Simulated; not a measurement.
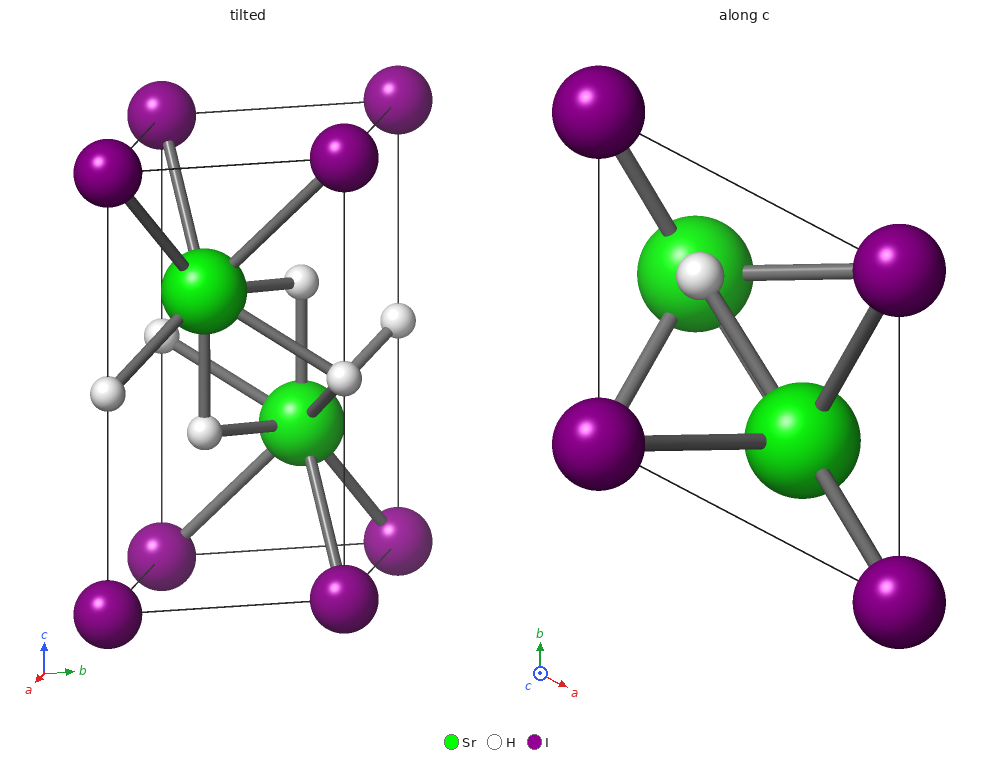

The figure gives a ball-and-stick picture of the atoms, viewed slightly off an axis and along the c axis. The unit cell is outlined; an atom on or near a face, edge or corner is repeated at each equivalent position.

Sr2H3I, a = 4.238 Å, b = 4.141 Å, c = 7.674 Å, α = 90.00°, β = 90.00°, γ = 117.74°. Provenance: a structure listed in the Materials Project. The cell was then strained or its atoms displaced on purpose. It was run through an electronic-structure code as a DFT input.

This one geometry was computed with an electronic-structure code (DFT, plane waves, PAW) at three levels of theory: HSE06, PBE and r2SCAN. It was relaxed with r2SCAN and then strained.

Question: How does the band gap change with the level of theory?

Answer: PBE: a gap of 2.07 eV, indirect; r2SCAN: a gap of 2.60 eV, indirect; HSE06: a gap of 2.95 eV, indirect.

Question: Collect the results in a table.

Answer:
| level | cutoff (eV) | k-mesh of the run's cell | gap (eV) | pressure (GPa) |
| --- | --- | --- | --- | --- |
| HSE06 | 420 | 6×6×2 | 2.95 | 0.1 |
| PBE | 420 | 12×12×4 | 2.07 | 0.4 |
| r2SCAN | 500 | 12×12×4 | 2.60 | 0.1 |

Gaps are taken on the k-mesh or band path of each run.

Wall time of the runs with 6 atoms in the input: PBE single point, 17 s; r2SCAN single point, 38 s; HSE06 single point, 82 s. They ran on 4 threads of Arm Neoverse V1. The times give a sense of scale, and aren't a controlled comparison. The hosts were shared with other jobs. The program was a development build.
